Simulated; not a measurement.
**Geometry relaxation of SnO (part 3 of 3)**

Continued. System: SnO (P4/nmm, 4 atoms in the cell). Method: DFT PBEsol, scalar-relativistic, plane waves, PAW, no spin polarisation; cutoff 420 eV, 12×12×10 k-mesh, Fermi–Dirac smearing of 0.15 eV. The structure derives from an entry of the Crystallography Open Database. It belongs to a series of runs on one base structure; here: relaxed at 7 GPa.

Geometry of the input (Å; fractional positions):
```
3.8008  0.0000  0.0000
0.0000  3.8008  0.0000
0.0000  0.0000  4.7352
Sn 0.0000  0.5000  0.2439
Sn 0.5000  0.0000  0.7561
O  0.0000  0.0000  0.0000
O  0.5000  0.5000  0.0000
```

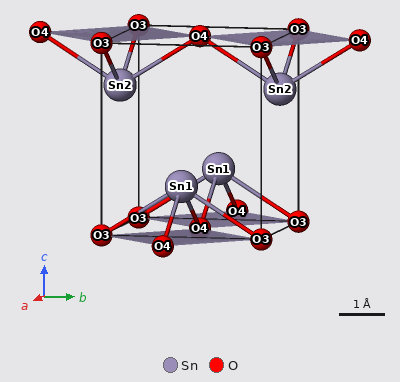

**Figure 1.** The geometry at step 7 of the log (polyhedral view of the cell of the calculation, seen slightly off an axis; polyhedra are completed across the faces of the cell; atoms are numbered from 1 in the order of the input).

```
basis re-selected at this cell: Δ(F+E_penalty+E_count) = +4.961e-5 eV, ΔP = -0.000 GPa vs the last step (what re-selecting the basis moved, of the pressure what is left beyond the Pulay correction that the steps carried, after the strain that the cell walked since its last selection, with what the two solves' SCF thresholds leave and, on support functions, any second-order correction that the steps lacked; it is no measure of the basis error at this ecutwfc). This SCF's stress stands 1.68e-3 GPa from its target on what of the cell is left free (relax.cell.stress_tol is 2.00e-2 GPa) and its largest allowed force component is 8.75e-5 eV/Å (relax.f_tol is 1.00e-3 eV/Å): within both
SCF converged after 6 iterations
Free energy (F): -13021.281305 eV
Harris-Foulkes:  -13021.281305 eV  (|F-HF|=3.64e-12)
Internal energy: -13021.253917 eV  (E = F + TS)
E sigma→0 (E₀):  -13021.267611 eV
Entropy (-TS):   -0.027388 eV (-6.847 meV/atom)
Fermi energy:    12.199412 eV
--- Per-component energies (eV) ---
  E_band       = -106.599257
  E_kinetic    = 728.702709
  E_local      = -2196.531560  (includes V_loc(G=0)·N_el)
  E_nonlocal   = 37.137556
  E_hartree    = 1245.802755
  E_xc         = -905.683998
  E_vxc        = -382.957159  (∫ρ·V_xc dr)
  E_paw        = -8437.548656  (= ΣΔE_a)
  E_vpaw       = -784.561165  (= ΣTr[D̂ρ^β])
  E_aug_tail   = 0.004862  (compensation charges beyond the density's cutoff)
  E_ewald      = -3493.777841
  E_core_change = 0.640255  (= ΣΔE_core)
  E_smearing   = -0.027388  (= −TS)
  E_closure    = -0.000000  (closes the sum)
  Σ components = -13021.281305   (vs F -13021.281305, Δ=0.00e0)
--- Forces (eV/Å), atoms counted from 1 ---
  atom   1  Sn     0.00000000     0.00000000    -0.00008749
  atom   2  Sn     0.00000000     0.00000000     0.00008749
  atom   3  O      0.00000000     0.00000000     0.00000000
  atom   4  O      0.00000000     0.00000000     0.00000000
  max |Σ_I F_I| component: 0.00e0 eV/Å
--- Stress (GPa, compression-positive) ---
        6.998628       0.000000       0.000000
        0.000000       6.998628       0.000000
        0.000000       0.000000       6.998324
  P = ⅓ Tr σ = 6.9985 GPa (69.985 kbar)
--- Band table (eV; the first three rows and the last of 168) ---
  k-point 0: bands = ["-10.0688", "-9.5573", "-9.5573", "-9.5096", "-9.4940", "-9.4861", "-9.3818", "-9.3715", "-9.3548", "-9.3548", "-8.6159", "-5.4748", "4.3541", "4.4590", "5.3724", "5.3724", "8.4040", "8.8203", "8.8203", "12.3020", "15.0444", "16.3089", "16.3089", "18.0086", "18.7134"]
  k-point 1: bands = ["-10.0633", "-9.5530", "-9.5530", "-9.5152", "-9.4919", "-9.4835", "-9.3836", "-9.3741", "-9.3603", "-9.3603", "-8.6055", "-5.4751", "3.5160", "5.3972", "5.3972", "5.4164", "8.3891", "8.8197", "8.8197", "12.2965", "14.7893", "15.9742", "15.9742", "17.8152", "18.8305"]
  k-point 2: bands = ["-10.0483", "-9.5403", "-9.5403", "-9.5303", "-9.4858", "-9.4761", "-9.3891", "-9.3816", "-9.3761", "-9.3761", "-8.5779", "-5.4760", "2.7794", "5.4639", "5.4639", "6.5103", "8.3509", "8.8165", "8.8165", "12.2112", "14.2712", "15.3486", "15.3486", "17.1575", "19.1126"]
  k-point 167: bands = ["-9.9826", "-9.9826", "-9.4806", "-9.4806", "-9.4610", "-9.4610", "-9.4389", "-9.4389", "-9.3701", "-9.3701", "-6.4202", "-6.4202", "2.7262", "2.7262", "5.7552", "5.7552", "8.7666", "8.7666", "9.5146", "9.5146", "14.2108", "14.2108", "17.3377", "17.3377", "18.2775"]
--- Relaxed structure (9 steps of the walk, 9 accepted, 3 SCFs on fresh bases) ---
  F+E_penalty+E_count = -13021.28130454 eV   max|allowed force component| = 8.749e-5 eV/Å   (the final SCF, on the basis selected at the relaxed cell)
  cell:  # Å, volume = 60.3322 Å³
    - [3.7160295289338485, 4.194990548027692e-35, 0.0]
    - [4.194990548027692e-35, 3.7160295289338485, 0.0]
    - [0.0, 0.0, 4.369086326263389]
  atoms:
    - { symbol: Sn, position: [1.9793407436728e-37, 0.5, 0.26569363716359806] }
    - { symbol: Sn, position: [0.5, -2.4741759295909584e-38, 0.7343063628364018] }
    - { symbol: O, position: [-1.979340743672797e-37, -2.474175929590996e-38, -1.4310275091703456e-21] }
    - { symbol: O, position: [0.5, 0.5, -1.4310275091702948e-21] }
```

## Trajectory as extended XYZ (Å, eV, eV/Å), 12 frames, from step=1 to step=12
```
4
Lattice="3.8008 0.0000 0.0000 0.0000 3.8008 0.0000 0.0000 0.0000 4.7352" Properties=species:S:1:pos:R:3:forces:R:3 step=1 energy=-13021.42801 pressure_GPa=0.00
Sn    0.0000    1.9004    1.1549    0.0000   0.0000   0.0006
Sn    1.9004    0.0000    3.5803    0.0000   0.0000  -0.0006
O     0.0000    0.0000    0.0000    0.0000   0.0000   0.0000
O     1.9004    1.9004    0.0000    0.0000   0.0000   0.0000
4
Lattice="3.6943 0.0000 0.0000 0.0000 3.6943 0.0000 0.0000 0.0000 4.5060" Properties=species:S:1:pos:R:3:forces:R:3 step=2 energy=-13021.32571 pressure_GPa=5.46
Sn    0.0000    1.8472    1.1924    0.0000   0.0000  -0.3313
Sn    1.8472    0.0000    3.3136    0.0000   0.0000   0.3313
O     0.0000    0.0000    0.0000    0.0000   0.0000   0.0000
O     1.8472    1.8472    0.0000    0.0000   0.0000   0.0000
4
Lattice="3.7007 0.0000 0.0000 0.0000 3.7007 0.0000 0.0000 0.0000 4.4213" Properties=species:S:1:pos:R:3:forces:R:3 step=3 energy=-13021.30215 pressure_GPa=6.91
Sn    0.0000    1.8503    1.1761    0.0000   0.0000  -0.1496
Sn    1.8503    0.0000    3.2452    0.0000   0.0000   0.1496
O     0.0000    0.0000    0.0000    0.0000   0.0000   0.0000
O     1.8503    1.8503    0.0000    0.0000   0.0000   0.0000
4
Lattice="3.7171 0.0000 0.0000 0.0000 3.7171 0.0000 0.0000 0.0000 4.3890" Properties=species:S:1:pos:R:3:forces:R:3 step=4 energy=-13021.30901 pressure_GPa=7.03
Sn    0.0000    1.8586    1.1616    0.0000   0.0000   0.0061
Sn    1.8586    0.0000    3.2275    0.0000   0.0000  -0.0061
O     0.0000    0.0000    0.0000    0.0000   0.0000   0.0000
O     1.8586    1.8586    0.0000    0.0000   0.0000   0.0000
4
Lattice="3.7184 0.0000 0.0000 0.0000 3.7184 0.0000 0.0000 0.0000 4.3850" Properties=species:S:1:pos:R:3:forces:R:3 step=5 energy=-13021.30844 pressure_GPa=7.00
Sn    0.0000    1.8592    1.1613    0.0000   0.0000  -0.0029
Sn    1.8592    0.0000    3.2237    0.0000   0.0000   0.0029
O     0.0000    0.0000    0.0000    0.0000   0.0000   0.0000
O     1.8592    1.8592    0.0000    0.0000   0.0000   0.0000
4
Lattice="3.7183 0.0000 0.0000 0.0000 3.7183 0.0000 0.0000 0.0000 4.3856" Properties=species:S:1:pos:R:3:forces:R:3 step=6 energy=-13021.30871 pressure_GPa=7.00
Sn    0.0000    1.8592    1.1612    0.0000   0.0000   0.0000
Sn    1.8592    0.0000    3.2244    0.0000   0.0000   0.0000
O     0.0000    0.0000    0.0000    0.0000   0.0000   0.0000
O     1.8592    1.8592    0.0000    0.0000   0.0000   0.0000
4
Lattice="3.7183 0.0000 0.0000 0.0000 3.7183 0.0000 0.0000 0.0000 4.3856" Properties=species:S:1:pos:R:3:forces:R:3 step=7 energy=-13021.29420 pressure_GPa=6.64
Sn    0.0000    1.8592    1.1612    0.0000   0.0000   0.0043
Sn    1.8592    0.0000    3.2244    0.0000   0.0000  -0.0043
O     0.0000    0.0000    0.0000    0.0000   0.0000   0.0000
O     1.8592    1.8592    0.0000    0.0000   0.0000   0.0000
4
Lattice="3.7157 0.0000 0.0000 0.0000 3.7157 0.0000 0.0000 0.0000 4.3694" Properties=species:S:1:pos:R:3:forces:R:3 step=8 energy=-13021.28218 pressure_GPa=7.03
Sn    0.0000    1.8579    1.1610    0.0000   0.0000  -0.0005
Sn    1.8579    0.0000    3.2084    0.0000   0.0000   0.0005
O     0.0000    0.0000    0.0000    0.0000   0.0000   0.0000
O     1.8579    1.8579    0.0000    0.0000   0.0000   0.0000
4
Lattice="3.7160 0.0000 0.0000 0.0000 3.7160 0.0000 0.0000 0.0000 4.3702" Properties=species:S:1:pos:R:3:forces:R:3 step=9 energy=-13021.28298 pressure_GPa=7.00
Sn    0.0000    1.8580    1.1609    0.0000   0.0000   0.0000
Sn    1.8580    0.0000    3.2093    0.0000   0.0000   0.0000
O     0.0000    0.0000    0.0000    0.0000   0.0000   0.0000
O     1.8580    1.8580    0.0000    0.0000   0.0000   0.0000
4
Lattice="3.7160 0.0000 0.0000 0.0000 3.7160 0.0000 0.0000 0.0000 4.3702" Properties=species:S:1:pos:R:3:forces:R:3 step=10 energy=-13021.28189 pressure_GPa=6.99
Sn    0.0000    1.8580    1.1609    0.0000   0.0000   0.0001
Sn    1.8580    0.0000    3.2093    0.0000   0.0000  -0.0001
O     0.0000    0.0000    0.0000    0.0000   0.0000   0.0000
O     1.8580    1.8580    0.0000    0.0000   0.0000   0.0000
4
Lattice="3.7160 0.0000 0.0000 0.0000 3.7160 0.0000 0.0000 0.0000 4.3691" Properties=species:S:1:pos:R:3:forces:R:3 step=11 energy=-13021.28135 pressure_GPa=7.00
Sn    0.0000    1.8580    1.1608    0.0000   0.0000  -0.0001
Sn    1.8580    0.0000    3.2082    0.0000   0.0000   0.0001
O     0.0000    0.0000    0.0000    0.0000   0.0000   0.0000
O     1.8580    1.8580    0.0000    0.0000   0.0000   0.0000
4
Lattice="3.7160 0.0000 0.0000 0.0000 3.7160 0.0000 0.0000 0.0000 4.3691" Properties=species:S:1:pos:R:3:forces:R:3 step=12 energy=-13021.28131 pressure_GPa=7.00
Sn    0.0000    1.8580    1.1608    0.0000   0.0000  -0.0001
Sn    1.8580    0.0000    3.2082    0.0000   0.0000   0.0001
O     0.0000    0.0000    0.0000    0.0000   0.0000   0.0000
O     1.8580    1.8580    0.0000    0.0000   0.0000   0.0000
```

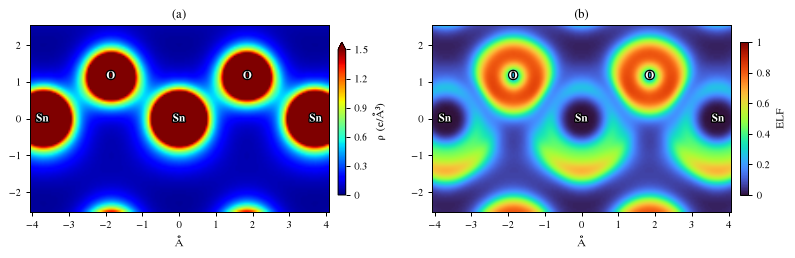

**Figure 2.** (a) valence pseudo-density; (b) electron localisation function on the (100) plane of the conventional cell. Atoms in the plane: Sn and O. Sn–O (2.19 Å): the density is about 0.51 e/Å³ at the midpoint; the ELF is about 0.20 at the midpoint (no shared pair; the contact is polar). Away from the nuclei the density in this plane falls to 0.03 e/Å³ at its lowest. The plotted fields are those of the smooth pseudo-waves, so they aren't physical inside the PAW spheres.

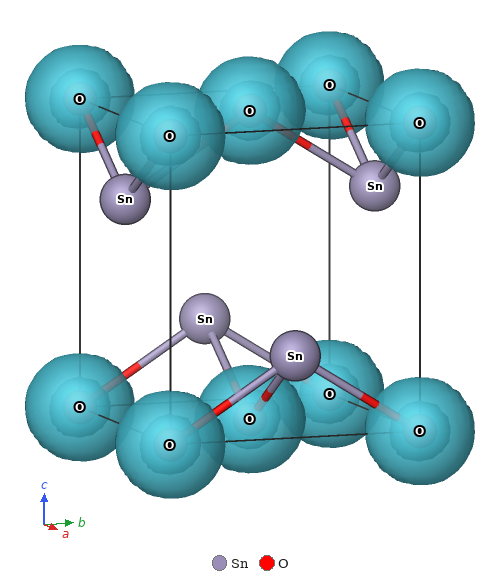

**Figure 3.** Isosurface of the ELF at 0.75 (cyan), seen slightly off an axis. Only the valence region is drawn (cores and ρ < 0.01 e/Å³ removed). Sticks mark near contacts. The outline is the cell set on symmetry axes. Along the contacts the grid gives the following. Sn–O (2.19 Å): the ELF is about 0.20 at the midpoint (a polar contact without a shared pair, in a metal).

## Summary

- outcome: converged
- space group (tolerance 0.01 Å): P4/nmm (129)
- electrons treated: 40
- free energy: −13021.2813 eV
- Fermi energy: 12.199 eV
- gap on the k-point mesh: none (metallic)
- pressure: 7.00 GPa
- final volume: 60.33 Å³
- largest force (length of the vector) at the end: under 0.001 eV/Å
- final cell: a = 3.716 Å, b = 3.716 Å, c = 4.369 Å, α = 90.00°, β = 90.00°, γ = 90.00°
- hardware: 1 thread of Intel Xeon (Sapphire Rapids), 32 GiB of memory available, shared host
- wall time: 2.1 min
- peak memory: 0.57 GiB

## Notes

Results are sensitive to the k-point mesh. The cell was relaxed to the target pressure of the input; what is minimised is then the enthalpy E + pV.
